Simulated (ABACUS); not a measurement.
# Cu3Pd (Pm-3m) in ABACUS: a series of runs

The runs below take Cu3Pd through single point, with PBE.

Everything below comes from runs of ABACUS 3.10.1. Logs are shortened: lines on timing, memory, paths and dates and some standing lists are left out, and cuts for length are marked.

**1. Starting point**

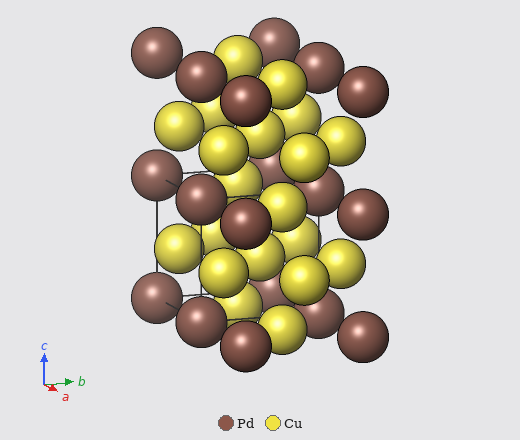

The structure, seen slightly off an axis (palladium brown, copper yellow).

**2. Single point, PBE**

Input file INPUT:

```
INPUT_PARAMETERS
suffix              Cu3Pd
calculation         scf
basis_type          pw
pseudo_dir          ./
symmetry            1
dft_functional      pbe
ecutwfc             92
pseudo_rcut         7
nspin               1
nbands              46
ks_solver           dav
smearing_method     fd
smearing_sigma      0.00367493
scf_thr             1e-08
scf_nmax            100
mixing_type         broyden
mixing_beta         0.7
cal_force           1
cal_stress          1
kpar                4
```

Input file STRU:

```
ATOMIC_SPECIES
Pd 106.4200 Pd.upf
Cu 63.5460 Cu.upf

LATTICE_CONSTANT
1.8897261246

LATTICE_VECTORS
3.6900000000 0.0000000000 0.0000000000
0.0000000000 3.6900000000 0.0000000000
0.0000000000 0.0000000000 3.6900000000

ATOMIC_POSITIONS
Direct

Pd
0.0
1
0.0000000000 0.0000000000 0.0000000000 1 1 1

Cu
0.0
3
0.5000000000 0.5000000000 0.0000000000 1 1 1
0.5000000000 0.0000000000 0.5000000000 1 1 1
0.0000000000 0.5000000000 0.5000000000 1 1 1
```

Input file KPT:

```
K_POINTS
0
Gamma
5 5 5 0 0 0
```

Potentials or basis: PseudoDojo NC SR 0.4.1 PBE standard, plane waves.

Run with:

```bash
OMP_NUM_THREADS=1 mpirun -np 4 abacus > log
```

running log:

```text
ABACUS v3.10.1

               Atomic-orbital Based Ab-initio Computation at UStc

 ------------------------------------------------------------------------------------

 READING GENERAL INFORMATION
                           global_out_dir = OUT.Cu3Pd/
                           global_in_card = INPUT
                               pseudo_dir = ./
[... 8 lines left out ...]

 READING ATOM TYPE 1
                               atom label = Pd
                      L=0, number of zeta = 1
                      L=1, number of zeta = 1
                      L=2, number of zeta = 1
             number of atom for this type = 1

 READING ATOM TYPE 2
                               atom label = Cu
                      L=0, number of zeta = 1
                      L=1, number of zeta = 1
                      L=2, number of zeta = 1
             number of atom for this type = 3

                        TOTAL ATOM NUMBER = 4
DIRECT COORDINATES
    atom                   x                   y                   z     mag                  vx                  vy                  vz
taud_Pd1            0.0000000000        0.0000000000        0.0000000000  0.0000        0.0000000000        0.0000000000        0.0000000000
taud_Cu1            0.5000000000        0.5000000000        0.0000000000  0.0000        0.0000000000        0.0000000000        0.0000000000
taud_Cu2            0.5000000000        0.0000000000        0.5000000000  0.0000        0.0000000000        0.0000000000        0.0000000000
taud_Cu3            0.0000000000        0.5000000000        0.5000000000  0.0000        0.0000000000        0.0000000000        0.0000000000

                          Volume (Bohr^3) = 339.059
                             Volume (A^3) = 50.2433

 Lattice vectors: (Cartesian coordinate: in unit of a_0)
                +3.69                  +0                  +0
                   +0               +3.69                  +0
                   +0                  +0               +3.69
 Reciprocal vectors: (Cartesian coordinate: in unit of 2 pi/a_0)
            +0.271003                  -0                  +0
                   -0           +0.271003                  -0
                   +0                  -0           +0.271003
 The esolver type has been set to : ksdft_pw

                PAO radial cut off (Bohr) = 7

 Read in pseudopotential file is Pd.upf
                     pseudopotential type = NC
          exchange-correlation functional = PBE
                 nonlocal core correction = 1
                        valence electrons = 18
                                     lmax = 2
                           number of zeta = 3
                     number of projectors = 6
                           L of projector = 0
                           L of projector = 0
                           L of projector = 1
                           L of projector = 1
                           L of projector = 2
                           L of projector = 2
                PAO radial cut off (Bohr) = 7

[... 156 lines left out ...]
 projector 5 L=2
 projector 6 L=2
      TOTAL NUMBER OF NONLOCAL PROJECTORS = 72

 Init Non-Local PseudoPotential table :
 Init Non-Local-Pseudopotential done.

                                     npwx = 5057

 Make real space PAO into reciprocal space.
       max mesh points in Pseudopotential = 701
     dq(describe PAO in reciprocal space) = 0.01
                                    max q = 1155

 number of pseudo atomic orbitals for Pd is 3
WARNING: norm of atomic wavefunction # 3 of atomic type Pd is 0.99972, renormalized

 number of pseudo atomic orbitals for Cu is 4
WARNING: norm of atomic wavefunction # 3 of atomic type Cu is 0.99994, renormalized
WARNING: norm of atomic wavefunction # 4 of atomic type Cu is 0.995767, renormalized

 -------------------------------------------
 SELF-CONSISTENT
 -------------------------------------------
                                 init_chg = atomic

 PW ALGORITHM --------------- ION=   1  ELEC=   1--------------------------------

 Density error is 1.18353784459
                          Error Threshold = 0.01
----------------------------------------------------------
     Energy           Rydberg                 eV
----------------------------------------------------------
 E_KohnSham     -1408.1124868807     -19158.3532465283
 E_Harris       -1438.3257576476     -19569.4258841744
 E_Fermi        1.4417475550         19.6159818255
----------------------------------------------------------
[... 87 lines left out ...]
 Density error is 1.58005402422e-09
                          Error Threshold = 4.16292666349e-10
----------------------------------------------------------
     Energy           Rydberg                 eV
----------------------------------------------------------
 E_KohnSham     -1408.6751172302     -19166.0082251489
 E_KS(sigma->0) -1408.6746473132     -19166.0018316001
 E_Harris       -1408.6756003228     -19166.0147979613
 E_band         -85.4506243980       -1162.6153894705
 E_one_elec     -697.2522005252      -9486.6028701808
 E_Hartree      395.8298079750       5385.5408267053
 E_xc           -182.3886425646      -2481.5247893633
 E_Ewald        -924.8631422815      -12583.4086052125
 E_entropy(-TS) -0.0009398340        -0.0127870976
 E_descf        0.0000000000         0.0000000000
 E_exx          0.0000000000         0.0000000000
 E_Fermi        1.3321408062         18.1247055031
----------------------------------------------------------

 charge density convergence is achieved
 final etot is -19166.008225 eV
 EFERMI = 18.124705503 eV

 STATE ENERGY(eV) AND OCCUPATIONS    NSPIN == 1
 1/3 kpoint (Cartesian) = 0.0000 0.0000 0.0000 (5041 pws)
       1       -94.2339      0.0160000
       2       -94.2236      0.0160000
       3       -94.2236      0.0160000
       4       -66.2325      0.0160000
       5       -51.6780      0.0160000
       6       -51.6780      0.0160000
[... 134 lines left out ...]
      45        28.2847        0.00000
      46        28.6907        0.00000

------------------------------------------------------------------------------------------
 TOTAL-FORCE (eV/Angstrom)
------------------------------------------------------------------------------------------
                       Pd1         0.0000000000         0.0000000000         0.0000000000
                       Cu1         0.0000000000         0.0000000000         0.0000000000
                       Cu2         0.0000000000         0.0000000000         0.0000000000
                       Cu3         0.0000000000         0.0000000000         0.0000000000
------------------------------------------------------------------------------------------

----------------------------------------------------------------
 TOTAL-STRESS (KBAR)
----------------------------------------------------------------
        38.2796303881         0.0000000000         0.0000000000
         0.0000000000        38.2796303881         0.0000000000
         0.0000000000         0.0000000000        38.2796303881
----------------------------------------------------------------
 TOTAL-PRESSURE: 38.279630 KBAR

 --------------------------------------------
 !FINAL_ETOT_IS -19166.0082251488893235 eV
 --------------------------------------------
```

It took 22 s on 4 MPI ranks of Intel Xeon Platinum 8259CL at 2.50GHz (Skylake/Cascade Lake), shared host; peak memory 0.56 GiB.

Results:

| Quantity | Value |
| --- | --- |
| Free energy | -19166.0082 eV |
| Pressure | 3.8 GPa |
| Band gap on the k mesh | none (metal or under the smearing width) |

Caveat: this set's palladium file may shift the pressure by some GPa.

**3. Single point, PBE**

INPUT: that of step 2 with these lines changed.

```diff
@@ -7,3 +7,3 @@
 dft_functional      pbe
-ecutwfc             92
+ecutwfc             105
 pseudo_rcut         7
```

STRU is that of step 2.

KPT is that of step 2.

Potentials or basis: PseudoDojo NC SR 0.5 PBE stringent, plane waves.

Run with:

```bash
OMP_NUM_THREADS=1 mpirun -np 4 abacus > log
```

running log:

```text
ABACUS v3.10.1

               Atomic-orbital Based Ab-initio Computation at UStc

 ------------------------------------------------------------------------------------

 READING GENERAL INFORMATION
                           global_out_dir = OUT.Cu3Pd/
                           global_in_card = INPUT
                               pseudo_dir = ./
[... 8 lines left out ...]

 READING ATOM TYPE 1
                               atom label = Pd
                      L=0, number of zeta = 1
                      L=1, number of zeta = 1
                      L=2, number of zeta = 1
             number of atom for this type = 1

 READING ATOM TYPE 2
                               atom label = Cu
                      L=0, number of zeta = 1
                      L=1, number of zeta = 1
                      L=2, number of zeta = 1
             number of atom for this type = 3

                        TOTAL ATOM NUMBER = 4
DIRECT COORDINATES
    atom                   x                   y                   z     mag                  vx                  vy                  vz
taud_Pd1            0.0000000000        0.0000000000        0.0000000000  0.0000        0.0000000000        0.0000000000        0.0000000000
taud_Cu1            0.5000000000        0.5000000000        0.0000000000  0.0000        0.0000000000        0.0000000000        0.0000000000
taud_Cu2            0.5000000000        0.0000000000        0.5000000000  0.0000        0.0000000000        0.0000000000        0.0000000000
taud_Cu3            0.0000000000        0.5000000000        0.5000000000  0.0000        0.0000000000        0.0000000000        0.0000000000

[... 322 lines left out ...]
 E_xc           -187.2086748588      -2547.1046931084
 E_Ewald        -924.8631422815      -12583.4086052125
 E_entropy(-TS) -0.0009373426        -0.0127532007
 E_descf        0.0000000000         0.0000000000
 E_exx          0.0000000000         0.0000000000
 E_Fermi        1.3140725403         17.8788741334
----------------------------------------------------------

 charge density convergence is achieved
 final etot is -19466.875628 eV
 EFERMI = 17.878874133 eV

 STATE ENERGY(eV) AND OCCUPATIONS    NSPIN == 1
 1/3 kpoint (Cartesian) = 0.0000 0.0000 0.0000 (6187 pws)
       1       -94.4833      0.0160000
       2       -94.4730      0.0160000
       3       -94.4730      0.0160000
       4       -66.4770      0.0160000
       5       -51.9222      0.0160000
       6       -51.9222      0.0160000
[... 134 lines left out ...]
      45        28.0456        0.00000
      46        28.4539        0.00000

------------------------------------------------------------------------------------------
 TOTAL-FORCE (eV/Angstrom)
------------------------------------------------------------------------------------------
                       Pd1         0.0000000000         0.0000000000         0.0000000000
                       Cu1         0.0000000000         0.0000000000         0.0000000000
                       Cu2         0.0000000000         0.0000000000         0.0000000000
                       Cu3         0.0000000000         0.0000000000         0.0000000000
------------------------------------------------------------------------------------------

----------------------------------------------------------------
 TOTAL-STRESS (KBAR)
----------------------------------------------------------------
        38.5406981090        -0.0000000000         0.0000000000
        -0.0000000000        38.5406981090        -0.0000000000
        -0.0000000000        -0.0000000000        38.5406981090
----------------------------------------------------------------
 TOTAL-PRESSURE: 38.540698 KBAR

 --------------------------------------------
 !FINAL_ETOT_IS -19466.8756276220192376 eV
 --------------------------------------------
```

stdout:

```text
ABACUS v3.10.1

               Atomic-orbital Based Ab-initio Computation at UStc

%%%%%%%%%%%%%%%%%%%%%%%%%%%%%%%%%%%%%%%%%%%%%%%%%%%%%%%%%%%%%%%%%%%%%%%%%%%%%%%%%%%%%%%%%%%%%%%%%%%%%%%%%
 Warning: the number of valence electrons in pseudopotential > 10 for Pd: [Kr] 4d10
[... 36 lines left out ...]
 TOTAL-STRESS (KBAR)
----------------------------------------------------------------
        38.5406981090        -0.0000000000         0.0000000000
        -0.0000000000        38.5406981090        -0.0000000000
        -0.0000000000        -0.0000000000        38.5406981090
----------------------------------------------------------------
 TOTAL-PRESSURE: 38.540698 KBAR
```

Wall time 29 s (4 MPI ranks of Intel Xeon Platinum 8259CL at 2.50GHz (Skylake/Cascade Lake), shared host); peak memory 0.6 GiB.

What came out:

- Free energy: -19466.8756 eV
- Pressure: 3.9 GPa
- Band gap on the k mesh: none (metal or under the smearing width)

Caveat: this set's palladium file may shift the pressure by some GPa.
